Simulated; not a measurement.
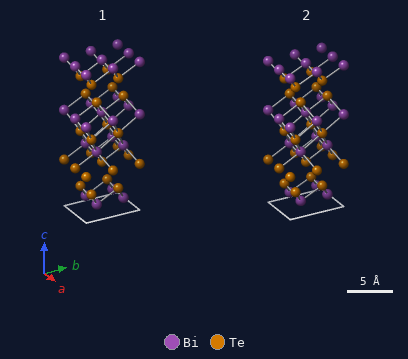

Two geometries of a slab of composition Bi4Te5 (cut from the R-3m phase), drawn at one scale. One is the start of a relaxation, the other its converged end. Style: ball-and-stick. Shown: the 2 × 2 repeat of the cell, outlined in the plane, without the vacuum, slightly off an axis.

Computed with an electronic-structure code, DFT PBEsol, scalar-relativistic, plane waves, PAW. Set-up: plane-wave cutoff 420 eV; k-point mesh 9 × 9 × 1; occupations gaussian; smearing width 0.05 eV; no spin polarisation; dipole correction; atoms relaxed in a fixed cell; force threshold 0.02 eV/Å; at most 60 steps.

Which one is relaxed?

Structure 2 is the relaxed one. Case: (0 0 1) slab, atoms relaxed. The slab is the (0 0 1) face of Bi2Te3. The energy falls by 0.146 eV per cell of the calculation in 5 geometry steps. Largest force component: 0.61 eV/Å at the start, 0.0018 eV/Å at the end. The largest moves relative to the structure's centre, 0.40 Å, are those of Bi atoms. By element the largest moves are Bi 0.40 Å, Te 0.28 Å. The lattice vectors keep their values. Near-neighbour distances that change, for instance: Bi–Te 3.061 → 2.994 Å, Bi–Te 3.061 → 3.077 Å, Bi–Te 3.235 → 3.221 Å. Among the angles between lasting bonds that change: Bi–Te–Bi 91.4° → 94.0°, Te–Bi–Te 91.4° → 94.0°. The run took 10 min on 1 thread of Intel(R) Xeon(R) Processor @ 2.50GHz (Skylake/Cascade Lake) (shared host), peak memory 0.88 GiB.
